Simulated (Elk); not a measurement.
**CuAu: 6 runs along one coordinate**

System: CuAu (R-3m, 2 atoms in the cell).
Method: Kohn-Sham DFT of a periodic cell, PBEsol, APW+lo converged, no spin polarisation (Elk 11.2.3 (patched build)).

The 6 runs differ only in the geometry, by an even scaling of the cell at fixed fractional positions. The structure derives from a Materials Project entry.

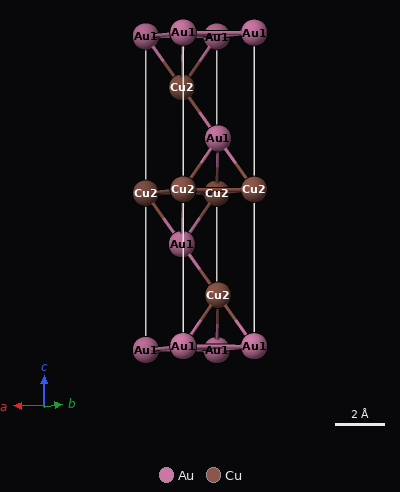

Figure 1. The structure of run 4 (ball-and-stick view of the cell 3 times as large as that of the calculation, set on its symmetry axes, seen at an oblique angle; atoms are numbered from 1 in the order of the input). An atom can appear more than once, as a periodic image.

**Input of run 4**
```
tasks
  0

xctype
  22

rgkmax
  10.0

gmaxvr
  20.0

lmaxapw
  10

lmaxo
  10

nrmtscf
  1.5

nxlo
  2

lorbcnd
  .true.

nempty
  8

epspot
  1e-06

epsengy
  1e-05

maxscl
  120

stype
  3

swidth
  0.001837466

tforce
  .true.

sppath
  './'

avec
  2.74504223608 1.58485087400 8.09626351140
  -2.74504223608 1.58485087400 8.09626351140
  0.00000000000 -3.16970174781 8.09626351140

atoms
  2
  'Au.in'
  1
  0.0000000000 0.0000000000 0.0000000000   0.000 0.000 0.000
  'Cu.in'
  1
  0.5000000000 0.5000000000 0.5000000000   0.000 0.000 0.000

ngridk
  11 11 11
```

Command:
```bash
OMP_NUM_THREADS=2 elk
```

Run 5 has the same physical settings and fractional positions; its lattice vectors (Å) are:
```
   1.462047    0.844113    4.312179
  -1.462047    0.844113    4.312179
   0.000000   -1.688226    4.312179
```

**Results, with one run withheld**

```tsv
run	volume per atom (Å³)	free energy per atom, from the lowest run given (meV)
1	14.430	0.00
2	14.737	1.90
3	15.044	9.87
4	15.658	40.97
5	15.965	?
6	16.272	88.10
```

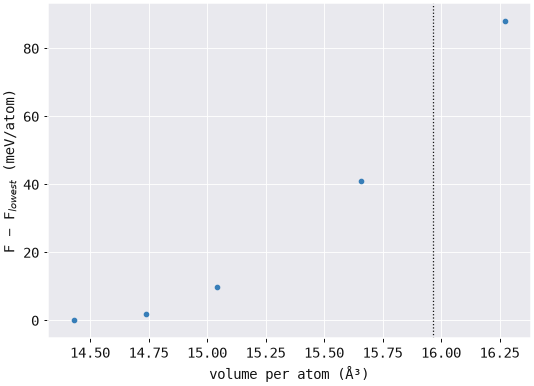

Figure 2. Free energy per atom of the runs given; the dotted line marks run 5.

What should run 5 give?

A cubic polynomial in V^(−2/3) (the Birch–Murnaghan form), fitted to the 5 runs given, misses them by under 0.01 meV per atom. With x = V^(−2/3) − 0.16294 Å⁻², it reads F = 16.164 − 6102.9 x + 5.5666e+05 x² + 2.6709e+06 x³ (meV per atom). At run 5 it gives 62.81 meV per atom, and the run itself gives 62.80. The fit has its minimum at 14.494 Å³ per atom, where V d²F/dV² gives 167 GPa. Cell shape and fractional positions are held, so this is the stiffness under even scaling; the relaxed bulk modulus wasn't computed.

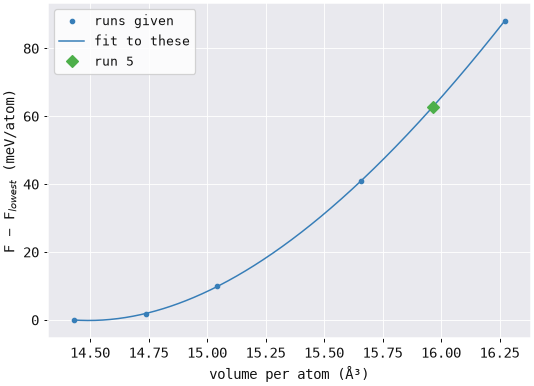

Figure 3. The fit and the withheld run.

**End of the output (run 5)**
```
[...]
 interstitial                :    2.732509332
 muffin-tins (core leakage)
  species : 1 (Au)
   atom 1                    :    77.60489876     (  0.3547082968E-03)
  species : 2 (Cu)
   atom 1                    :    27.66259191     (  0.5132226648E-03)
 total in muffin-tins        :    105.2674907
 total calculated charge     :    107.9991336
 total charge                :    108.0000000
 error                       :   0.8663523089E-03

┌──────────────────────────────┐
│ Self-consistent loop stopped │
└──────────────────────────────┘

Warning : core states of species 1 leak from the muffin-tin :   0.3547082968E-03

Warning : core states of species 2 leak from the muffin-tin :   0.5132226648E-03

Wrote STATE.OUT

Warning : forces can be off the total's slope at a low rgkmax or by a GGA

Forces :
 species :    1 (Au)
  atom :    1
   Hellmann-Feynman          :     0.00000000    0.00000000    0.00000000
   IBS                       :    -0.00000000    0.00000000   -0.00000000
   total force               :     0.00000000    0.00000000    0.00000000
   total magnitude           :     0.00000000
 species :    2 (Cu)
  atom :    1
   Hellmann-Feynman          :     0.00000000    0.00000000   -0.00000000
   IBS                       :     0.00000000    0.00000000    0.00000000
   total force               :     0.00000000    0.00000000   -0.00000000
   total magnitude           :     0.00000000
```

Warnings of the run: core states of species 1 leak from the muffin-tin; core states of species 2 leak from the muffin-tin; forces can be off the total's slope: 2 to 8 per cent in diamond at rgkmax 7 and under, 4e-4 Ha/bohr in iron by PBE: check them with a larger rgkmax. Spin–orbit coupling is left out, which matters for Au.

Timing: 6 timed runs behind this (PBEsol equation of state; inputs of 2 atoms) needed 4 to 4.7 min of wall time each (median 4.3 min), on 2 threads of Arm Neoverse V2. The hosts were shared, so the times are rough.
